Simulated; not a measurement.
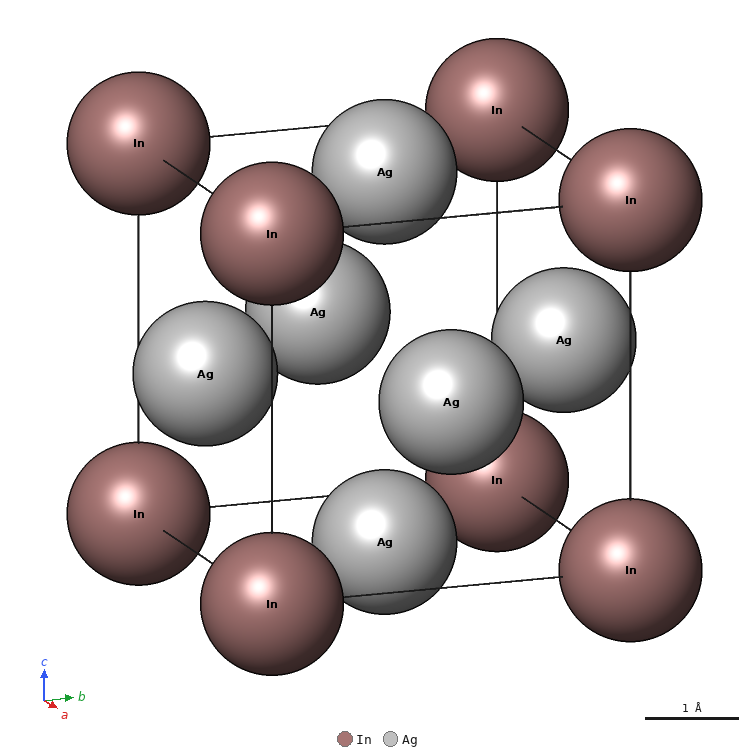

We look at a spheres-only model of the crystal slightly off an axis. Atoms at the boundary of the conventional unit cell (the box) are drawn once for each face, edge or corner they touch.

Cell dimensions are a = 4.11 Å, b = 4.11 Å, c = 4.11 Å, α = 90.00°, β = 90.00°, γ = 90.00°.

Formula?

Answer. InAg3. The cell holds 1 In, 3 Ag, counting shared atoms by their share.

Identify the space group.

Answer. Pm-3m (No. 221), with In on 1a and Ag on 3c.

Name the structure type.

Answer. Cu₃Au (L1₂) type.

The structure was taken from a structure as deposited in the Crystallography Open Database. The cell was then strained or its atoms displaced on purpose. It went into a calculation with the program.

Time and hardware: the PBEsol elastic-constant run behind this (4 atoms in its input) took 2 min on one thread of Arm Neoverse V1, with a peak memory of 0.68 GiB. The host was shared with other jobs. The program was a development build.
